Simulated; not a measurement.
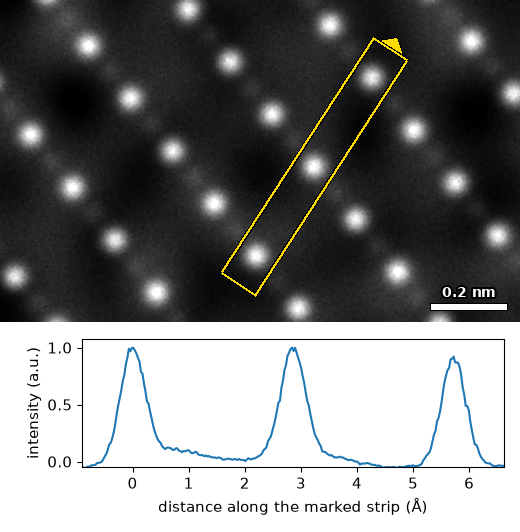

HAADF-like image of Rb2S (Fm-3m, No. 225) along [221]. Simulated incoherent Z contrast: every atom adds Z^1.7 spread by a probe of 0.50 Å full width; channelling and multiple scattering are left out. The probe carries 15 % of its weight in a tail 2.5 times as wide. Shot noise and the speckle of an amorphous layer were added. Model: a calculation's input that goes back to an entry of the Crystallography Open Database (an earlier step may have relaxed or displaced it).

Space group Fm-3m (No. 225). a = 7.675 Å, b = 7.675 Å, c = 7.675 Å, α = 90.00°, β = 90.00°, γ = 90.00°
| atom | site | symmetry | x | y | z |
| --- | --- | --- | --- | --- | --- |
| Rb | 8c | -43m | 0.2500 | 0.7500 | 0.7500 |
| S | 4a | m-3m | 0.0000 | 0.0000 | 0.0000 |

The curve is the intensity along the marked strip, in the direction of its arrowhead, with zero distance at the first column. Brightness is counted from the darkest point of the image.

List the columns that the line crosses, with their positions.

```tsv
position (Å)	atoms per repeat along the beam	height (% of the highest)
0.0	2 Rb	100
2.9	2 Rb	100
5.7	2 Rb	100
```

The PBEsol single point behind this (3 atoms in its input) took 1.6 s (wall time) on 4 threads (processor not recorded). The program was a development build.
